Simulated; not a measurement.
# Single-point calculation, with input and output: WO₂ (part 2 of 2)

Continued. System: WO₂ (slab, 30 atoms in the cell). Method: DFT, PBE, plane waves, PAW, no spin polarisation; cutoff 420 eV, 13×7×1 k-mesh, Gaussian smearing of 0.1 eV. The structure derives from a Materials Project entry. Some settings of this run were made unusual or wrong on purpose.

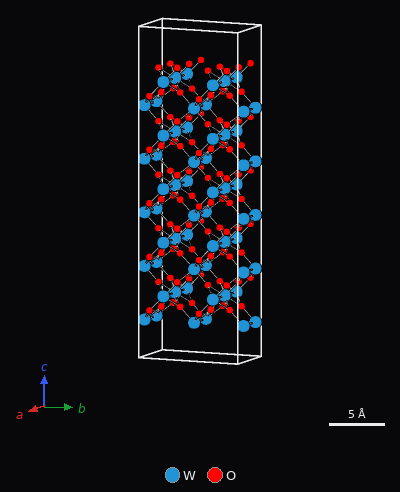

*The structure (ball-and-stick view of the 2 × 2 repeat of the cell, with the vacuum cut short, seen slightly off an axis). An atom can appear more than once, as a periodic image.*

### Output, continued
```
--- Forces (eV/Å), atoms counted from 1 ---
  atom   1  W      0.00000000    -0.70729088     2.32070174
  atom   2  O      0.00000000     0.07646650    -0.73750317
  atom   3  O      0.00000000     0.62824237    -1.49031909
  atom   4  W      0.00000000     0.21365798     0.23705883
  atom   5  O      0.00000000    -0.09384046     0.09999517
  atom   6  O      0.00000000    -0.07595486    -0.10003419
  atom   7  W      0.00000000    -0.04924821     0.06991647
  atom   8  O      0.00000000     0.09075693     0.10100820
  atom   9  O      0.00000000     0.08661830    -0.07779467
  atom  10  W      0.00000000    -0.01863437     0.02808071
  atom  11  O      0.00000000    -0.06039145     0.12462726
  atom  12  O      0.00000000    -0.10761199    -0.10045073
  atom  13  W      0.00000000     0.02100158     0.20294799
  atom  14  O      0.00000000     0.12195521     0.28660476
  atom  15  O      0.00000000     0.12112577    -0.15465840
  atom  16  W      0.00000000    -0.01768759    -0.30226542
  atom  17  O      0.00000000    -0.11289863     0.12545840
  atom  18  O      0.00000000    -0.09439062    -0.16933857
  atom  19  W      0.00000000    -0.01802978     0.03502689
  atom  20  O      0.00000000     0.06810818     0.11741629
  atom  21  O      0.00000000     0.13408783    -0.09475345
  atom  22  W      0.00000000     0.06241306    -0.00861249
  atom  23  O      0.00000000    -0.29351858     0.19740373
  atom  24  O      0.00000000    -0.06542931    -0.17522899
  atom  25  W      0.00000000     0.29439534     0.85757601
  atom  26  O      0.00000000    -1.13321760    -1.66905963
  atom  27  O      0.00000000    -0.08522991    -1.09410105
  atom  28  W      0.00000000     2.08307908     9.21538502
  atom  29  O      0.00000000     2.52007992    -3.60996523
  atom  30  O      0.00000000    -3.58439303    -4.22830924
  max |Σ_I F_I| component: 6.81e-3 eV/Å
--- Stress (GPa, compression-positive) ---
        5.380863       0.000000       0.000000
        0.000000       1.710801       0.223443
        0.000000       0.223443       3.161203
  P = ⅓ Tr σ = 3.4176 GPa (34.176 kbar)
--- Band table (eV; the first three rows and the last of 28) ---
  k-point 0: bands = ["-69.0634", "-68.9526", "-68.9401", "-68.9330", "-68.9294", "-68.9260", "-68.9216", "-68.9080", "-68.4560", "-68.4164", "-33.6951", "-33.5795", "-33.5642", "-33.5550", "-33.5490", "-33.5456", "-33.5273", "-33.5242", "-33.4952", "-33.4316", "-33.4175", "-33.4140", "-33.4066", "-33.3965", "-33.3842", "-33.3745", "-33.1835", "-33.0225", "-32.8792", "-32.8643", "-32.7949", "-32.7873", "-32.7781", "-32.7739", "-32.7671", "-32.7611", "-32.7581", "-32.7447", "-32.4111", "-32.1330", "-14.6570", "-14.5606", "-14.3847", "-14.1467", "-13.8743", "-13.7207", "-13.6821", "-13.6349", "-13.6013", "-13.3512", "-13.2627", "-13.2125", "-13.1155", "-13.0226", "-12.9747", "-12.8872", "-12.8668", "-12.7830", "-10.5073", "-9.3935", "-3.0906", "-2.8645", "-2.5842", "-2.5097", "-2.4000", "-2.1400", "-2.0463", "-1.8263", "-1.7447", "-1.5675", "-1.4553", "-1.2685", "-1.2260", "-0.7948", "-0.6049", "-0.4681", "-0.2542", "-0.1753", "-0.0047", "0.2563", "0.3949", "0.4021", "0.6018", "0.6563", "0.8269", "0.8990", "0.9035", "0.9468", "0.9624", "1.0147", "1.0247", "1.0655", "1.0882", "1.4897", "1.7349", "1.8305", "2.2396", "2.3089", "2.4169", "2.4383", "2.4832", "2.5123", "2.5337", "2.5399", "2.5566", "2.6617", "2.7128", "2.8472", "2.8578", "3.0166", "3.0498", "3.1931", "3.2210", "3.3872", "3.4601", "3.4796", "3.6059", "3.6857", "3.7790", "3.9177", "4.0192", "4.1824", "4.2335", "4.3624", "4.3808", "4.8701", "4.9632", "5.7501", "5.7688", "6.0046", "6.3208", "6.4608", "6.5237", "6.7803", "7.2602", "7.4729", "7.8663", "7.8806", "7.8910", "8.0393", "8.0653", "8.2864", "8.3175", "8.4025", "8.5289", "8.5566", "8.7262", "8.9330", "9.4172", "9.5243", "9.8083", "9.9658", "10.0874", "10.2077", "10.2563", "10.3504", "10.3849", "10.6250", "10.6547", "11.0214"]
  k-point 1: bands = ["-69.0634", "-68.9526", "-68.9401", "-68.9330", "-68.9294", "-68.9260", "-68.9216", "-68.9080", "-68.4560", "-68.4164", "-33.6952", "-33.5777", "-33.5651", "-33.5569", "-33.5495", "-33.5466", "-33.5317", "-33.5225", "-33.4949", "-33.4309", "-33.4179", "-33.4133", "-33.4039", "-33.3928", "-33.3847", "-33.3774", "-33.1836", "-33.0223", "-32.8791", "-32.8643", "-32.7946", "-32.7874", "-32.7780", "-32.7733", "-32.7670", "-32.7614", "-32.7587", "-32.7448", "-32.4111", "-32.1330", "-14.5879", "-14.5092", "-14.3606", "-14.1608", "-13.9340", "-13.7388", "-13.6733", "-13.6458", "-13.5891", "-13.3448", "-13.2813", "-13.2048", "-13.1243", "-13.0415", "-12.9757", "-12.9072", "-12.8836", "-12.8006", "-10.4998", "-9.4067", "-2.9744", "-2.8891", "-2.7107", "-2.5095", "-2.3272", "-2.2323", "-1.9472", "-1.8742", "-1.6148", "-1.4639", "-1.4078", "-1.2635", "-1.1220", "-0.7184", "-0.5576", "-0.4858", "-0.1968", "-0.1195", "0.0453", "0.2705", "0.3539", "0.5534", "0.6329", "0.6574", "0.8225", "0.8923", "0.8974", "0.9429", "0.9586", "1.0129", "1.0236", "1.0861", "1.2034", "1.4898", "1.7893", "1.8295", "1.9824", "2.1168", "2.1954", "2.2672", "2.3297", "2.4395", "2.4789", "2.5061", "2.5246", "2.5763", "2.7281", "2.7513", "2.8949", "2.8950", "3.0317", "3.1016", "3.1120", "3.2873", "3.3946", "3.5335", "3.6005", "3.6469", "3.7818", "3.9183", "4.0000", "4.1774", "4.2254", "4.3572", "4.3754", "4.8734", "4.9623", "5.7671", "5.8072", "6.1994", "6.3446", "6.5196", "6.5515", "6.9688", "7.3568", "7.5617", "7.8871", "7.8983", "7.9898", "8.0428", "8.0734", "8.2955", "8.3155", "8.4717", "8.5363", "8.5527", "8.7267", "8.9375", "9.3506", "9.5273", "9.6670", "9.9734", "10.0707", "10.1919", "10.3489", "10.4254", "10.5063", "10.5942", "10.8849", "10.9504"]
  k-point 2: bands = ["-69.0634", "-68.9526", "-68.9400", "-68.9330", "-68.9294", "-68.9261", "-68.9216", "-68.9080", "-68.4560", "-68.4164", "-33.6955", "-33.5739", "-33.5673", "-33.5567", "-33.5530", "-33.5489", "-33.5385", "-33.5235", "-33.4942", "-33.4290", "-33.4175", "-33.4079", "-33.3973", "-33.3895", "-33.3878", "-33.3834", "-33.1839", "-33.0220", "-32.8789", "-32.8642", "-32.7940", "-32.7876", "-32.7779", "-32.7716", "-32.7667", "-32.7623", "-32.7603", "-32.7450", "-32.4111", "-32.1330", "-14.3959", "-14.3643", "-14.2870", "-14.1733", "-14.0284", "-13.8715", "-13.7330", "-13.6392", "-13.5962", "-13.3433", "-13.2867", "-13.2249", "-13.1337", "-13.0836", "-12.9974", "-12.9251", "-12.9098", "-12.8233", "-10.4840", "-9.4357", "-2.8580", "-2.8469", "-2.6812", "-2.6459", "-2.4044", "-2.2371", "-1.9324", "-1.8823", "-1.4425", "-1.2627", "-1.2159", "-1.0567", "-0.7789", "-0.5433", "-0.4712", "-0.3827", "-0.0882", "-0.0329", "0.1440", "0.3605", "0.4974", "0.5590", "0.6845", "0.8124", "0.8785", "0.8837", "0.9310", "0.9516", "0.9703", "1.0080", "1.0220", "1.0815", "1.2651", "1.3654", "1.4547", "1.4911", "1.5551", "1.7574", "1.8283", "1.9131", "2.0700", "2.2907", "2.4078", "2.4407", "2.4712", "2.5594", "2.6929", "2.7010", "2.8212", "2.8462", "2.9088", "2.9249", "2.9813", "2.9952", "3.1513", "3.5405", "3.6136", "3.6687", "3.8715", "3.8936", "3.9976", "4.1598", "4.2138", "4.3517", "4.3710", "4.8805", "4.9504", "5.7178", "5.9527", "6.1293", "6.4962", "6.5120", "7.0896", "7.3400", "7.5556", "7.8866", "7.9041", "7.9142", "8.0577", "8.0824", "8.2468", "8.2931", "8.3323", "8.5395", "8.5564", "8.5812", "8.7272", "8.8646", "9.0726", "9.1939", "9.5339", "9.8072", "10.3457", "10.3955", "10.4047", "10.5438", "10.7020", "10.8744", "10.9687", "11.1366"]
  k-point 27: bands = ["-68.9928", "-68.8813", "-68.8688", "-68.8618", "-68.8581", "-68.8550", "-68.8504", "-68.8366", "-68.3885", "-68.3451", "-33.9185", "-33.8551", "-33.8405", "-33.8311", "-33.8309", "-33.8284", "-33.8249", "-33.8088", "-33.5839", "-33.4573", "-33.4452", "-33.4367", "-33.4361", "-33.4212", "-33.4164", "-33.4099", "-33.3974", "-33.3452", "-33.2453", "-33.2309", "-33.2301", "-33.2263", "-33.2200", "-33.2188", "-33.2157", "-33.1258", "-33.0741", "-32.8887", "-32.7634", "-32.6164", "-13.6909", "-13.6549", "-13.6297", "-13.5925", "-13.5179", "-13.4759", "-13.3774", "-13.3192", "-13.2397", "-13.0010", "-12.9022", "-12.8762", "-12.7431", "-12.7063", "-12.6111", "-12.5674", "-12.5333", "-12.4817", "-10.1062", "-8.9389", "-2.1641", "-2.1363", "-2.0675", "-2.0305", "-1.9792", "-1.9583", "-1.9318", "-1.8826", "-1.8086", "-1.7392", "-1.7107", "-1.6170", "-1.5514", "-1.4552", "-1.3758", "-1.2767", "-1.1447", "-1.0327", "-0.9921", "-0.8512", "-0.6605", "-0.5757", "-0.4243", "-0.3693", "-0.2196", "-0.1656", "0.0403", "0.0730", "0.1206", "0.1578", "0.5292", "0.5843", "0.9450", "0.9992", "1.1299", "1.1884", "1.3620", "1.4328", "1.5243", "1.5947", "1.7212", "1.7787", "1.8451", "1.9026", "1.9187", "2.1415", "2.2735", "2.3232", "2.4005", "2.4742", "2.5338", "2.5663", "2.6649", "2.6781", "3.1036", "3.4187", "3.9653", "4.9546", "5.0962", "5.2620", "5.3379", "5.4238", "5.4749", "5.6443", "5.7485", "5.7750", "5.9376", "6.0602", "6.1692", "6.6498", "6.9795", "7.0619", "7.2246", "7.4089", "7.4835", "7.6953", "7.7536", "7.9077", "7.9674", "8.1426", "8.4883", "8.8291", "8.9712", "10.1617", "10.2153", "10.3114", "10.3296", "10.3432", "10.3925", "10.4582", "10.4895", "10.6092", "10.6245", "10.7166", "10.7882", "11.1173", "11.1888", "11.3070", "11.7278", "11.7868"]
settings of this run that can trade accuracy for cost: basis.ecutrho_ratio < 4. Do not mix this run's numbers with those of runs without the same settings; the input reference describes each key
```

Run time: the run behind this (30 atoms in its input) took 2 min of wall time on 2 threads of Intel Xeon Platinum 8375C (Ice Lake), with a peak memory of 2.2 GiB. The command was `dft run input.yaml --threads 2 --pin off --max-ram 5120MiB --backend cpu --events-out ev --progress --plain --runs-dir out`. The host was shared with other jobs. The program was a development build.
